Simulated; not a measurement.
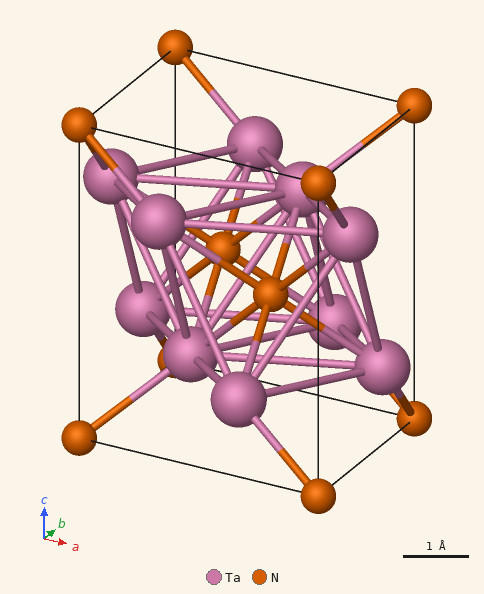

Ball-and-stick drawing of the structure, looking slightly off an axis. The parallelepiped is the conventional unit cell. Cell: a = 5.31 Å, b = 5.31 Å, c = 4.96 Å, α = 90.00°, β = 90.00°, γ = 120.00°.

Provenance: a structure listed in the Materials Project. Earlier steps of the study may have refined or changed the cell and positions. It was the input of a calculation with the program.

**In words:**

Composition: Ta$_{2}$N. The atoms follow space group P-31m (No. 162); the Bravais lattice is primitive hexagonal. One cell contains 6 Ta, 3 N, 9 atoms in all. Coordination numbers (contacts within bonding distance): Ta 15 and N 6.

The calculation: DFT PBE, scalar-relativistic, plane waves, PAW, with E_cut = 420 eV, a 12×12×8 sampling of the Brillouin zone, Gaussian smearing of 0.1 eV, no spin polarisation.

**What is the electronic character?**

No gap: in this calculation bands cross the Fermi level.

**How are the electrons shared out in a Bader analysis?**

Ta +0.90 e; N -1.80 e.

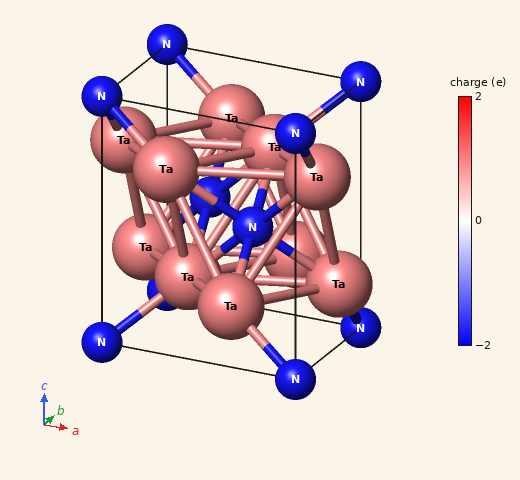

The atoms coloured by those charges. The run's cell of 9 atoms is drawn.

**Does the calculation find this structure at rest?**

Yes. All forces vanish to within 0.01 eV/Å. The pressure is 0.0 GPa, close to zero.

Run time: the PBE single point behind this (9 atoms in its input) took 6.4 min (wall time) on one thread of Intel Xeon Platinum 8259CL (Skylake/Cascade Lake), with a peak memory of 1.4 GiB. The command was `dft run input.yaml --threads 1 --pin off --max-ram 2560MiB --backend cpu --events-out ev --progress --plain --runs-dir out`. The host was shared, and the program was a development build.
